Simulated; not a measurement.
# Calculations on K$_{15}$TiBr$_{16}$

## 1. Relaxation

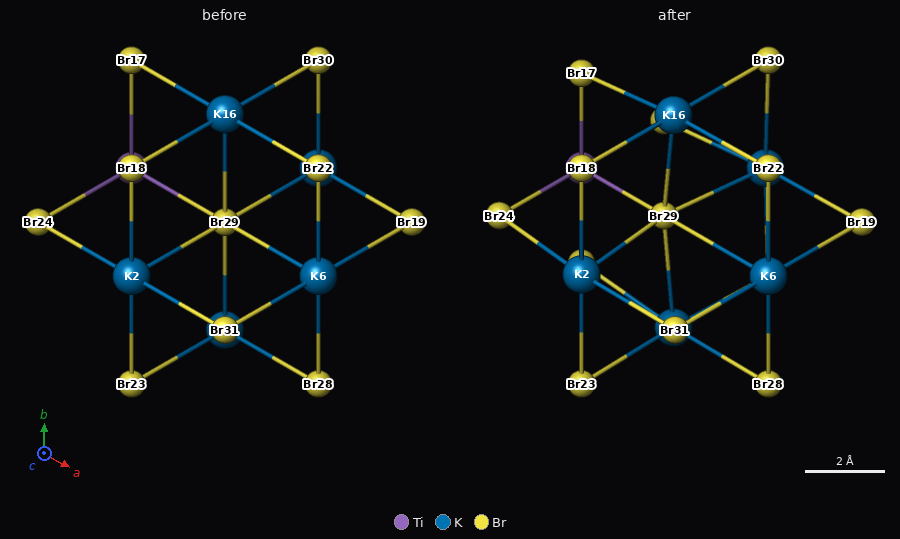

The structure of a defect cell of composition K₁₅TiBr₁₆ before (left) and after (right) a relaxation, at one scale.

The picture is a ball-and-stick view of the atoms within 5.8 Å of the atom that moves most (axes of the cell of the calculation (origin shifted)), seen along the c axis.

Case: Ti on a K site (a), charge +0, atoms relaxed at the host's cell.

These are results of an electronic-structure code, DFT PBE, scalar-relativistic, plane waves, PAW, not measurements. Set-up: plane-wave cutoff 420 eV; k-point mesh 2 × 2 × 2; occupations gaussian; smearing width 0.01 eV; mesh shifted by (0.5, 0.5, 0.5); collinear spin; atoms relaxed in a fixed cell; force threshold 0.025 eV/Å; at most 45 steps.

Q: Describe what moved and what it gained.

A: The largest moves, 0.40 Å, are those of Br atoms. By element the largest moves are Br 0.40 Å, K 0.07 Å. Ti stays in place. The cell doesn't change. Some distances before and after: Br–Ti 3.350 → 2.948 Å, Br–K 3.350 → 3.751 Å, Br–K 3.350 → 3.402 Å, Br–K 3.350 → 3.317 Å. Among the angles between lasting bonds that change: K–Br–K 180.0° → 167.9°, K–Br–K 90.0° → 83.9°, Ti–Br–K 90.0° → 96.1°. Over 3 geometry steps the energy falls by 0.524 eV per cell of the calculation. Largest force component: 0.42 eV/Å at the start, 0.01 eV/Å at the end. Cost: 91 s on 4 threads of Arm Neoverse V2, with other jobs on the host, peak memory 3.3 GiB.

## 2. Relaxation

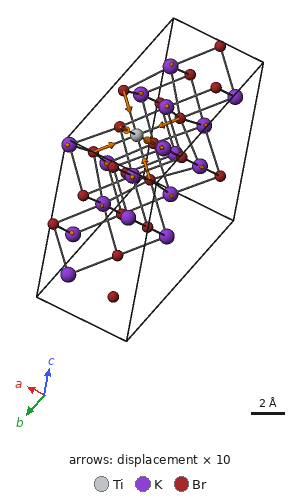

This is a relaxation of a defect cell of composition K₁₅TiBr₁₆ (cell charge +1). The starting structure is drawn; orange arrows show the displacements, magnified 10 times.

A ball-and-stick model of the cell of the calculation (origin shifted), seen from a free direction.

Case: Ti on a K site (a), charge +1, atoms relaxed at the host's cell.

Level of theory: DFT PBE, scalar-relativistic, plane waves, PAW.

Input file:
```yaml
crystal:
  lattice:
    - [-6.6999343902, -6.6999343902, -6.6999343902]
    - [6.6999343902, 6.6999343902, -6.6999343902]
    - [6.6999343902, -6.6999343902, 6.6999343902]
  atoms:
    - { symbol: Ti, position: [0.25, 0.5, 0.25], spin: 2.0 }
    - { symbol: K, position: [0.25, 0.2538497731, 0.4961502269] }
    - { symbol: K, position: [0.0038497731, 0.5, 0.4961502269] }
    - { symbol: K, position: [0.25, 0.0, 0.75] }
    - { symbol: K, position: [0.0038497731, 0.2538497731, 0.7576995461] }
    - { symbol: K, position: [0.75, 0.5, 0.75] }
    - { symbol: K, position: [0.25, 0.7461502269, 0.0038497731] }
    - { symbol: K, position: [1.0038497731, 0.0076995461, 0.0038497731] }
    - { symbol: K, position: [0.7576995461, 0.2538497731, 0.0038497731] }
    - { symbol: K, position: [0.4961502269, 0.5, 0.0038497731] }
    - { symbol: K, position: [0.0038497731, 0.7461502269, 0.25] }
    - { symbol: K, position: [0.75, 0.0, 0.25] }
    - { symbol: K, position: [0.4961502269, 0.2538497731, 0.25] }
    - { symbol: K, position: [0.7423004539, 0.7461502269, 0.4961502269] }
    - { symbol: K, position: [0.4961502269, -0.0076995461, 0.4961502269] }
    - { symbol: K, position: [0.4961502269, 0.7461502269, 0.7423004539] }
    - { symbol: Br, position: [0.25, 0.7200350776, 0.4700350776] }
    - { symbol: Br, position: [0.25, 0.5, 0.75] }
    - { symbol: Br, position: [0.0, 0.75, 0.75] }
    - { symbol: Br, position: [0.25, 0.2799649224, 0.0299649224] }
    - { symbol: Br, position: [0.0299649224, 0.5, 0.0299649224] }
    - { symbol: Br, position: [0.75, 0.75, 0.0] }
    - { symbol: Br, position: [0.25, 0.0, 0.25] }
    - { symbol: Br, position: [0.0299649224, 0.2799649224, 0.25] }
    - { symbol: Br, position: [0.75, 0.5, 0.25] }
    - { symbol: Br, position: [0.4700350776, 0.7200350776, 0.25] }
    - { symbol: Br, position: [0.0, 0.0, 0.5] }
    - { symbol: Br, position: [0.75, 0.25, 0.5] }
    - { symbol: Br, position: [0.4700350776, 0.5, 0.4700350776] }
    - { symbol: Br, position: [0.75, 0.0, 0.75] }
    - { symbol: Br, position: [0.5, 0.25, 0.75] }
    - { symbol: Br, position: [0.5, 0.0, 0.0] }
  host:
    lattice:
      - [0.0, 3.3499671951, 3.3499671951]
      - [3.3499671951, 0.0, 3.3499671951]
      - [3.3499671951, 3.3499671951, 0.0]
    atoms:
      - { symbol: K, position: [0.0, 0.0, 0.0] }
      - { symbol: Br, position: [0.5, 0.5, 0.5] }
total_charge: 1
basis:
  ecutwfc: 420
  xc_grid: 2
kpoints:
  mp_grid: { grid: [2, 2, 2], shift: [0.5, 0.5, 0.5] }
hamiltonian:
  xc: pbe
scf:
  occupations: { method: gaussian, width: 0.01 }
output:
  forces: true
  stress: false
  eigenvalues: true
  populations: true
  charged_corrections:
    defect_position: [0.25, 0.5, 0.25]
    epsilon: [[5.6559, 0.0, 0.0], [0.0, 5.6559, 0.0], [0.0, 0.0, 5.6559]]
  write_density: true
  write_potential: true
  elf: true
  volumetric_format: npy
magnetization:
  spin_polarized: true
relax:
  adjacent_minimum: "off"
  f_tol: 0.025
  max_steps: 45
```

Command:
```bash
dft run input.yaml --threads 4 --pin off --max-ram 6144MiB --backend cpu --events-out ev --progress --plain --runs-dir out
```

Describe the change and its energy.

Answer. Over 3 geometry steps the energy falls by 0.273 eV per cell of the calculation. The largest force component goes from 0.48 to 0.00064 eV/Å. The largest moves, 0.16 Å, are those of Br17, Br20, Br21, Br24, Br26 and Br29. Br21 goes along [1 0 1]. By element the largest moves are Br 0.16 Å, K 0.03 Å. Ti stays in place. The cell stays as it was. Near-neighbour distances that change, for instance: K12–Br24 3.751 → 3.907 Å, Ti1–Br17 2.948 → 2.793 Å, K10–Br20 3.317 → 3.365 Å, K10–Br22 3.402 → 3.377 Å. Among the angles between lasting bonds that change: Br17–K15–Br26 77.9° → 71.9°, K2–Br29–K14 167.9° → 161.9°, Br17–K15–Br28 174.8° → 171.4°.

Limits of the set-up: the cell is charged, on a uniform background, and energies carry no finite-size correction.

## 3. Defect

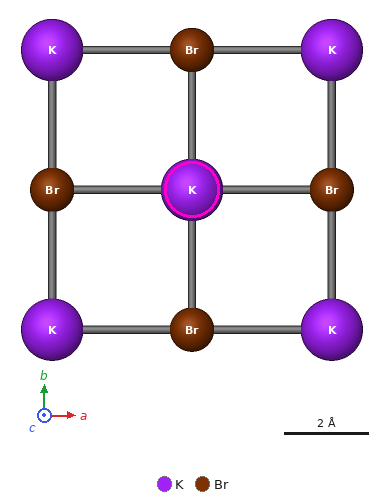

Perfect KBr. Style: ball-and-stick. Shown: the atoms within 5.4 Å of one point, in a slice 3.4 Å thick across the line of sight, along the c axis.

The calculation used DFT PBE, scalar-relativistic, plane waves, PAW. Set-up: plane-wave cutoff 420 eV; k-point mesh 2 × 2 × 2; occupations gaussian; smearing width 0.01 eV; mesh shifted by (0.5, 0.5, 0.5); collinear spin. The cell is small and the k-mesh coarse, so the numbers are rough. A uniform background neutralises the charged cell. The axes drawn are those of the host's conventional cell.

A potassium atom is replaced by titanium at the ringed place, in charge state +1. The supercell has 32 sites, and the atoms are relaxed at the host's cell.

Question: How do the neighbours respond?

Answer: In the host the K atom has 6 Br at 3.35 Å; the Ti atom ends with 6 Br at 2.79 Å. Of the host's atoms, a bromine atom moves furthest from its site, by 0.56 Å.

The relaxed defect, seen from the same direction:

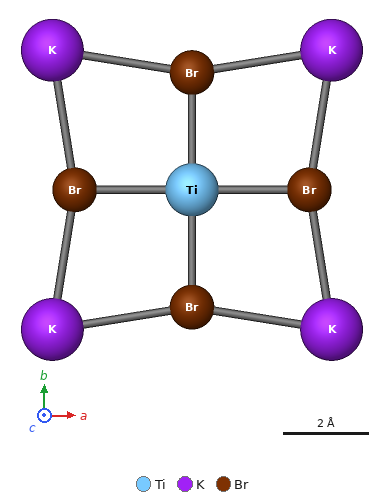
